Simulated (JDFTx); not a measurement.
# TaC: 7 runs along one coordinate

System: TaC (Fm-3m, 2 atoms in the cell).
Method: Kohn-Sham DFT of a periodic cell, LDA, PseudoDojo-SR-LDA-0.4.1-standard, no spin polarisation (JDFTx 1.7.0 (patched build)).

The 7 runs differ only in the geometry, by an even scaling of the cell at fixed fractional positions. The structure derives from an entry of the Crystallography Open Database.

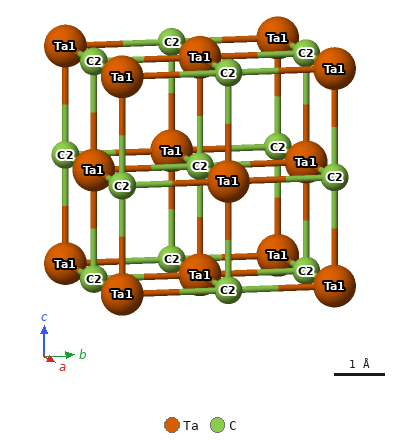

Figure 1. The structure of run 4 (ball-and-stick view of the cell 4 times as large as that of the calculation, set on its symmetry axes, seen slightly off an axis; atoms are numbered from 1 in the order of the input).

## Input of run 4
```
include TaC.lattice
coords-type Lattice
include TaC.ionpos

ion-species pseudo/Ta.upf
ion-species pseudo/C.upf
elec-cutoff 41 328
elec-ex-corr lda-PW
kpoint-folding 10 10 10
elec-smearing Fermi 0.0018374661
elec-n-bands 14
electronic-SCF nIterations 100 energyDiffThreshold 1e-09
electronic-minimize nIterations 30 energyDiffThreshold 1e-7
forces-output-coords Cartesian

dump-name run.$VAR
dump End Ecomponents EigStats BandEigs Kpoints Forces Stress
```

## File TaC.lattice of run 4
```
lattice \
    0.0000000000     4.2008611750     4.2008611750 \
    4.2008611750     0.0000000000     4.2008611750 \
    4.2008611750     4.2008611750     0.0000000000
```

## File TaC.ionpos of run 4
```
ion Ta     0.0000000000     0.0000000000     0.0000000000 1
ion C      0.5000000000     0.5000000000     0.5000000000 1
```

Command:
```bash
jdftx -c 1 -i TaC.in -o TaC.out
```

Lattice vectors (Å) and fractional positions of run 4:
```
   0.000000    2.223000    2.223000
   2.223000    0.000000    2.223000
   2.223000    2.223000    0.000000
Ta  0.000000  0.000000  0.000000
C   0.500000  0.500000  0.500000
```

Run 6 differs from it as follows:
```diff
-    0.0000000000     4.2008611750     4.2008611750 \
-    4.2008611750     0.0000000000     4.2008611750 \
-    4.2008611750     4.2008611750     0.0000000000
+    0.0000000000     4.2561420037     4.2561420037 \
+    4.2561420037     0.0000000000     4.2561420037 \
+    4.2561420037     4.2561420037     0.0000000000
```

## Results, with one run withheld

```csv
run,volume per atom (Å³),"free energy per atom, from the lowest run given (meV)",pressure (GPa)
1,10.326,14.25,13.35
2,10.546,1.68,4.98
3,10.766,0.00,−2.54
4,10.985,8.11,−9.31
5,11.205,25.04,−15.40
6,11.425,?,?
7,11.645,81.83,−25.78
```

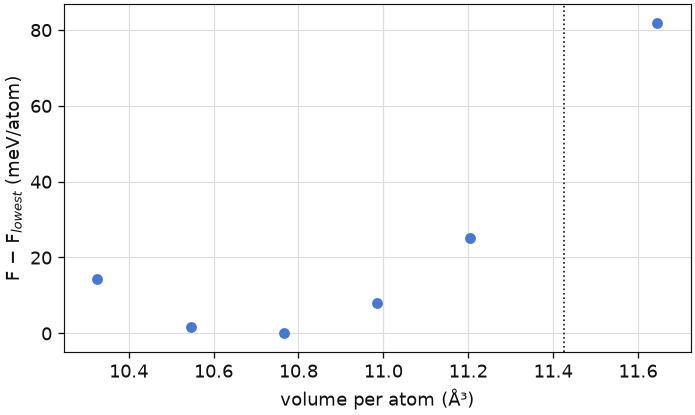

Figure 2. Free energy per atom of the runs given; the dotted line marks run 6.

Estimate the energy of run 6 from the others.

A cubic polynomial in V^(−2/3) (the Birch–Murnaghan form), fitted to the 6 runs given, misses them by at most 0.01 meV per atom. With x = V^(−2/3) − 0.20344 Å⁻², it reads F = 3.7932 − 3330.6 x + 6.3327e+05 x² + 3.8039e+05 x³ (meV per atom). At run 6 it gives 49.88 meV per atom, and the run itself gives 49.87. The slope of the fit gives a pressure −dF/dV of −20.77 GPa there, and the run prints −20.87 GPa. The two needn't agree exactly: the fit is approximate, and the printed stress carries an error of its own. The fit has its minimum at 10.691 Å³ per atom, where V d²F/dV² gives 360 GPa: the bulk modulus at this level, since symmetry fixes the shape and the positions.

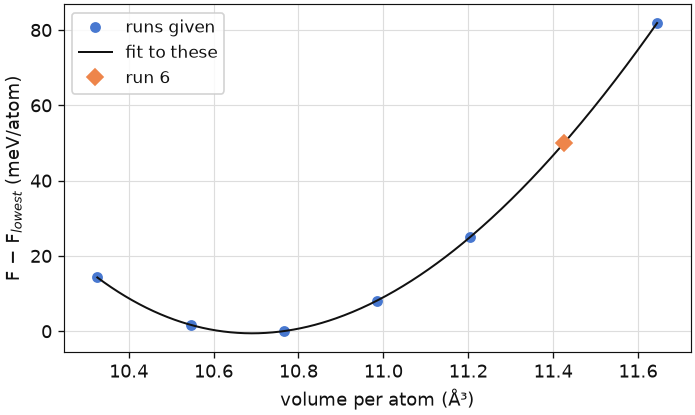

Figure 3. The fit and the withheld run.

## Some lines of the output (run 6)
```
[...]
unit cell volume = 154.198
     Etot =      -65.0802664699196498
        F =      -65.0803609520159085
	HOMO-LUMO gap: +0.007239
	Optical gap  : +0.029215 at state 2 ( [ +0.000000 +0.000000 +0.200000 ] spin 0 )
```

Notes: Spin–orbit coupling is left out, which matters for Ta.

Time and hardware: 7 timed runs behind this (LDA equation of state; inputs of 2 atoms) took 40 to 43 s of wall time each (median 42 s), on one thread of Arm Neoverse V2. The hosts were shared with other jobs, which can slow a run.
